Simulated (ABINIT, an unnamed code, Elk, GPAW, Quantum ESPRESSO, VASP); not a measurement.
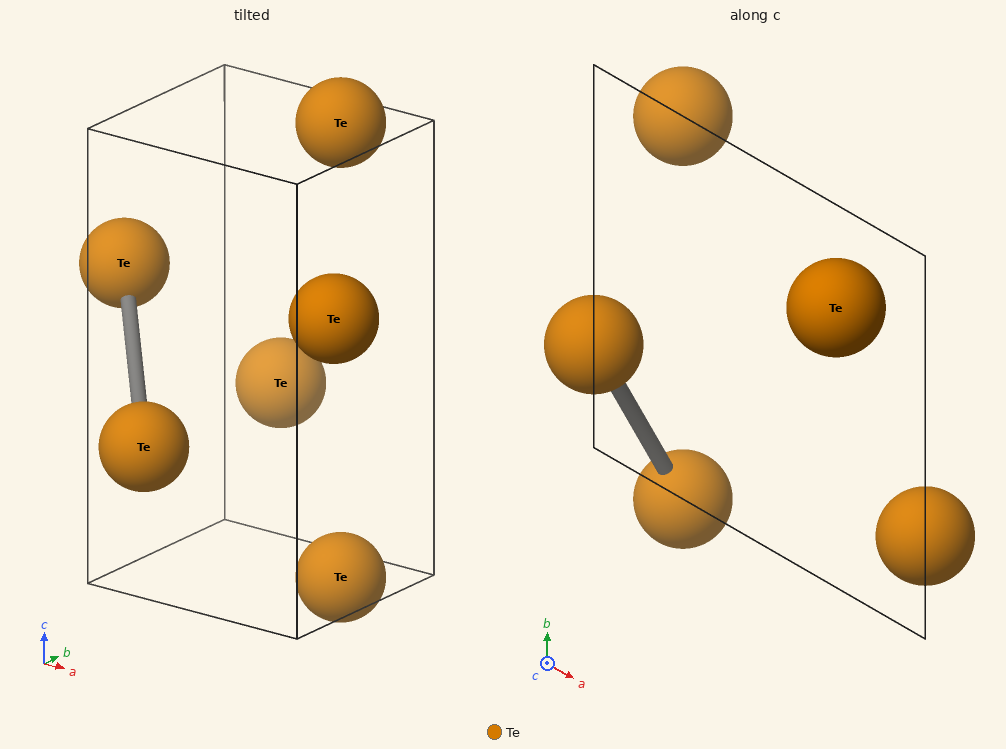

Te, space group P3₁21 (No. 152), a = 4.454 Å, b = 4.454 Å, c = 5.924 Å, α = 90.00°, β = 90.00°, γ = 120.00° (33.93 Å³/atom). An orthographic ball-and-stick view of the structure, slightly off an axis and along the c axis. One conventional unit cell is framed, with atoms on its boundary repeated. The cell is a structure as deposited in the Crystallography Open Database.

The cell was scaled uniformly, at fixed shape and fractional positions, in seven programs or potential sets. Alike in all runs: functional PBE; k mesh 7 × 7 × 5 on the run's cell of 3 atoms; occupations fermi-dirac, width 0.05 eV; no spin polarisation; no spin-orbit coupling.

Energies from Elk (all-electron):

| volume (Å³/atom) | E − E(lowest point) (meV/atom) |
| --- | --- |
| 31.890 | 44.90 |
| 32.568 | 26.11 |
| 33.247 | 12.77 |
| 33.925 | 4.31 |
| 34.604 | 0.19 |
| 35.282 | 0.00 |
| 35.961 | 3.28 |

Question: What equilibrium volume and bulk modulus do these points give?

Answer: V0 = 34.98 Å³/atom, B0 = 44.7 GPa and B0′ = 4.7. V0 lies 3.1 % above the volume of the cell as given.

The same fit in all programs:

```tsv
program	V0 (Å³/atom)	B0 (GPa)	B0′
Elk (all-electron)	34.98	44.7	4.7
Quantum ESPRESSO (SSSP 1.3 efficiency)	34.94	45.2	4.7
unnamed-code LAPW (all-electron)	?	?	?
GPAW (PAW data 1.2.1)	34.71	45.2	4.7
ABINIT (JTH PAW PBE v2.0)	34.98	44.6	4.9
unnamed code (unnamed-code PAW soft_1)	34.97	44.7	4.6
VASP (PBE potentials, release 64 Te)	34.96	45.0	4.7
```

Question: Estimate the row of unnamed-code LAPW (all-electron).

Answer: V0 = 34.97 Å³/atom, B0 = 44.7 GPa and B0′ = 4.6. The other rows span 34.71 to 34.98 Å³/atom and 44.6 to 45.2 GPa.

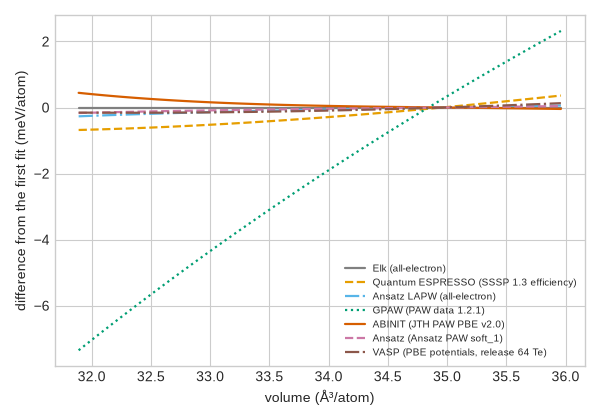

Each fitted curve, counted from its own minimum, less that of Elk (all-electron). With one functional throughout, the spread comes from potentials, basis sets and numerical settings; B0′ is uncertain by a few tenths over so narrow a range.

Caveat: the cell was scaled at fixed shape and fractional positions, which overstates the stiffness of a crystal with free parameters, most of all of layers and chains.

Wall time of the runs with 3 atoms in the input: PBE equation of state in the unnamed code (2 runs), 30 s to 4.3 min each on 1 to 2 threads. The hosts were shared with other jobs. The unnamed code was a development build. Quantum ESPRESSO was version 7.5.
